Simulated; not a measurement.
System: TiAl₃, space group I4/mmm (No. 139).

Structure:
```
CELL_PARAMETERS angstrom
-1.90777 1.90777 4.27700
1.90777 -1.90777 4.27700
1.90777 1.90777 -4.27700
ATOMIC_POSITIONS crystal
Ti 0.00000 0.00000 0.00000
Al 0.50000 0.50000 0.00000
Al 0.75000 0.25000 0.50000
Al 0.25000 0.75000 0.50000
```

How it was computed, with an electronic-structure code: homogeneous strain of a crystal along one Voigt pattern with engineering shear, fractional coordinates fixed, by plane-wave density functional theory with PAW datasets, free energies less that of the undisturbed cell; scalar-relativistic. Level: PBEsol, no spin polarisation.

| setting | value |
| --- | --- |
| wave cutoff | 420 eV |
| k mesh | 18×18×18 |
| occupations | Gaussian |
| smearing width | 0.15 eV |
| k shift | (0, 0, 0) (mesh steps) |
| start | relaxed |
| strain pattern | (0, 1, 0, 0, 0, 0) (xx yy zz yz xz xy with engineering shear) |

Predict the energy change and tensile stress summed over the strain pattern against strain. The strain takes the values −0.04, −0.03, −0.02, 0.00, 0.01, 0.02, 0.03, 0.04.

The energy rises on both sides of the starting structure, which is therefore the lowest of these points. The energy change is 16.62 meV/atom at strain −0.04 and 14.77 meV/atom at 0.04; the lowest computed point is at strain 0.00 (0.00 meV/atom), and no other minimum shows. The tensile stress summed over the strain pattern rises from −8.7 GPa at strain −0.04 to 7.4 GPa at 0.04, and changes sign near 0.00. The slope of stress against strain at the start, which at zero pressure is the clamped-ion constant C22, is 202 GPa.

```
strain  energy change (meV/atom)  tensile stress summed over the strain pattern (GPa)
 -0.04                     16.62                                                 -8.7
 -0.03                      9.28                                                 -6.4
 -0.02                      4.10                                                 -4.2
  0.00                      0.00                                                  0.0
  0.01                      0.93                                                  1.9
  0.02                      3.75                                                  3.9
  0.03                      8.39                                                  5.7
  0.04                     14.77                                                  7.4
```

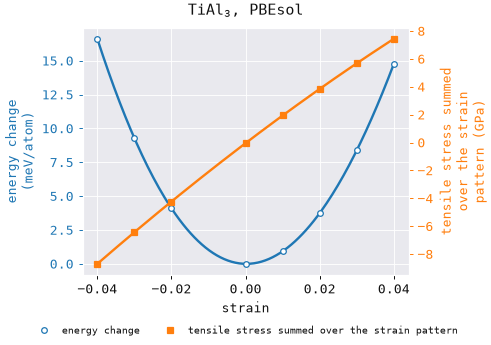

Timing: 8 of the runs behind this (PBEsol single point; inputs of 4 atoms) needed 14 to 27 s of wall time each (median 21 s), on one thread of Intel Xeon 6975P-C (Granite Rapids). Launch command: `dft run input.yaml --threads 1 --pin off --max-ram 2560MiB --backend cpu --events-out ev --progress --plain --runs-dir out`. The hosts were shared, and the program was a development build.
